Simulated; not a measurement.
## Electronic structure of Li2O in real space

Input

```
crystal:
  lattice:
    - [0.0465370876, 2.3268543819, 2.3268543819]
    - [2.3268543819, 0.0465370876, 2.3268543819]
    - [2.3733914695, 2.3733914695, 0.0]
  atoms:
    - { symbol: O, position: [0.0, 0.0, 0.0] }
    - { symbol: Li, position: [0.25, 0.25, 0.25] }
    - { symbol: Li, position: [0.75, 0.75, 0.75] }
hamiltonian:
  xc: pbe
  pseudopotentials: { kind: paw }
kpoints:
  mp_grid: { grid: [8, 8, 8] }
  band_path:
    path:
      - [[0.0, 0.0, 0.0], [0.37005, -0.37005, 0.0], [0.2501, -0.49, -0.2399], [0.0, -0.5, -0.5], [0.25, -0.25, -0.5], [0.5, 0.0, 0.0], [0.62995, 0.37005, 0.0], [0.5, 0.5, 0.0], [0.0, 0.0, 0.0], [-0.38005, -0.38005, -0.7601], [0.0, 0.0, -0.5], [0.25, -0.25, -0.5]]
      - [[-0.2501, -0.51, -0.7601], [-0.38005, -0.38005, -0.7601]]
      - [[0.38005, 0.38005, -0.2399], [0.5, 0.5, 0.0]]
    npoints: 14
scf:
  occupations: { method: fermi_dirac, width: 0.05 }
  n_extra_bands: 7
output:
  forces: true
  stress: true
  eigenvalues: true
  fatbands: false
  write_density: true
  write_potential: true
  elf: true
  volumetric_format: npy
```

Launched as:

```sh
dft run input.yaml --threads 2 --pin off --max-ram 5632MiB --backend cpu --events-out ev --progress --plain --runs-dir out
```

Below, planes, directions and counts refer to the conventional cell (a = 3.22 Å, b = 3.36 Å, c = 4.65 Å, α = 90.00°, β = 90.00°, γ = 90.00°).

Space group Immm; a cell that goes back to a database of computed crystals (as listed there, or changed since), not necessarily the ambient phase.

Level of theory: Kohn-Sham DFT of a periodic cell, PBE, built-in PAW.

The density is the valence pseudo-density of a PAW calculation; it isn't the true density close to the nuclei.

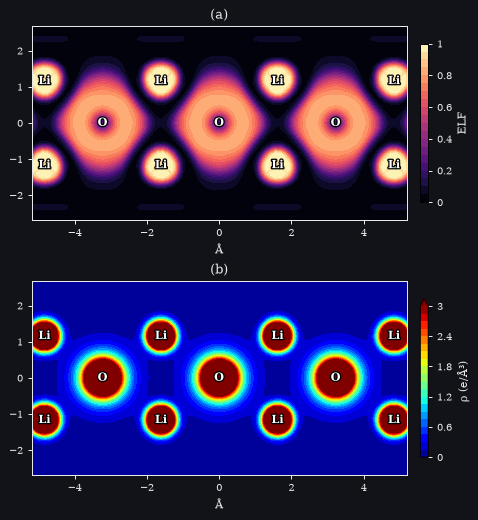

Figure 1. (a) ELF; (b) valence charge density (pseudo) on the (010) plane of the conventional cell.

Read the bonding off the picture.

- The plane passes through O and Li nuclei.
- Li–O (1.99 Å): ρ at the midpoint is about 0.37 e/Å³; the ELF peaks at about 0.85 in the valence shell of O, 0.6 Å from its nucleus, and falls to about 0.05 next to Li; a largely ionic contact.
- Between the atoms the lowest density in this plane is 0.03 e/Å³.
- The features right at Li lie inside the PAW spheres, where the map follows smoothed inner orbitals and isn't to be read closely.

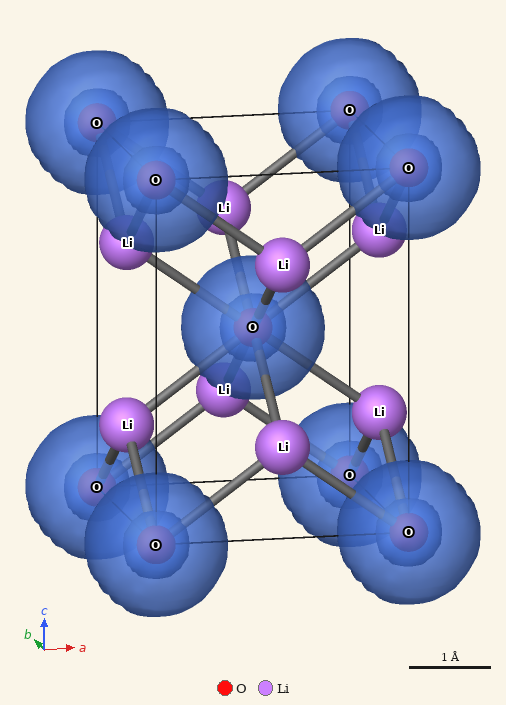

Figure 2. Isosurface of the electron localisation function at 0.75 (blue), seen slightly off an axis. Only the valence region is drawn (cores and ρ < 0.01 e/Å³ removed). Sticks mark near contacts.

Where are the electrons localised?

The ELF exceeds this value in two regions wrapped around O (the valence shell of each), counted in one cell of 6 atoms. Any copies at cell faces, edges or corners count once. Profiles from the grid: Li–O (2.04 Å): the ELF peaks at about 0.85 in the valence shell of O, 0.6 Å from its nucleus, and falls to about 0 next to Li (an ionic contact with no shared pair).

Does the calculation make it a metal, or give it a gap?

It is gapped, with a Kohn–Sham gap of 4.9 eV at the computed k-points (the band edges may lie off the mesh, which would make the gap smaller).

Cost: the PBE band structure behind this (3 atoms in its input) took 1.4 s of wall time on 2 threads of Arm Neoverse V2, with a peak memory of 0.32 GiB. The host was shared, so the time is rough. The program was a development build.
